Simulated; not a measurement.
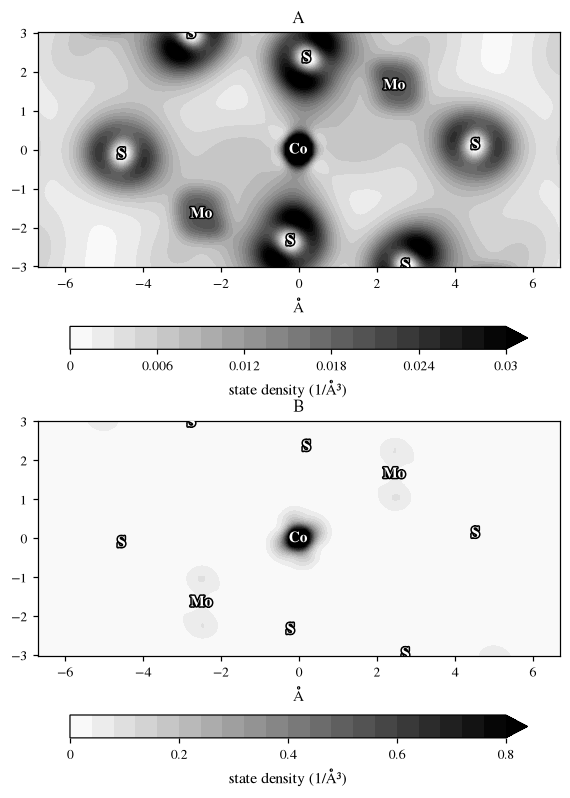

CoMo$_{2}$S$_{4}$: densities of the states in two energy windows, on the (010) plane of the conventional cell.

Space group C2/m; not relaxed (largest force 0.5 eV/Å); spin-polarised. Net moment 1.6 μB in the 7-atom cell of the calculation; other magnetic orders weren't tried.

Method: DFT PBE, scalar-relativistic, plane waves, PAW.

Core electrons are frozen (PAW), so the fields are smoothed inside the atomic spheres.

```cif
data_structure
_symmetry_space_group_name_H-M 'P 1'
_symmetry_Int_Tables_number 1
_cell_length_a 12.6962
_cell_length_b 3.2770
_cell_length_c 5.8970
_cell_angle_alpha 90.000
_cell_angle_beta 115.498
_cell_angle_gamma 90.000
_cell_volume 221.45
loop_
_atom_site_label
_atom_site_type_symbol
_atom_site_fract_x
_atom_site_fract_y
_atom_site_fract_z
_atom_site_occupancy
Co1 Co 0.00000 0.00000 0.00000 1
Co2 Co 0.50000 0.50000 0.00000 1
Mo1 Mo 0.25690 0.00000 0.30950 1
Mo2 Mo 0.75690 0.50000 0.30950 1
Mo3 Mo 0.24310 0.50000 0.69050 1
Mo4 Mo 0.74310 0.00000 0.69050 1
S1 S 0.36220 0.00000 0.02280 1
S2 S 0.86220 0.50000 0.02280 1
S3 S 0.13780 0.50000 0.97720 1
S4 S 0.63780 0.00000 0.97720 1
S5 S 0.10450 0.00000 0.44110 1
S6 S 0.60450 0.50000 0.44110 1
S7 S 0.39550 0.50000 0.55890 1
S8 S 0.89550 0.00000 0.55890 1
```

> Match the panels to the energy ranges (zero at the Fermi level): −7.5 to −5.0 eV and −0.25 to +0.25 eV.

Panel A: −7.5 to −5.0 eV, the lower third of the occupied valence band, mainly S 3p (65 %) and Mo 4d (20 %).
Panel B: −0.25 to +0.25 eV, the states at the Fermi level, mainly Co 3d (45 %), Mo 4d (35 %) and S 3p (20 %).
The characters are Löwdin shares on a minimal set of atomic orbitals.

Run time: 61 s on 2 threads of Arm Neoverse N1, on a shared host, peak memory 0.91 GiB.
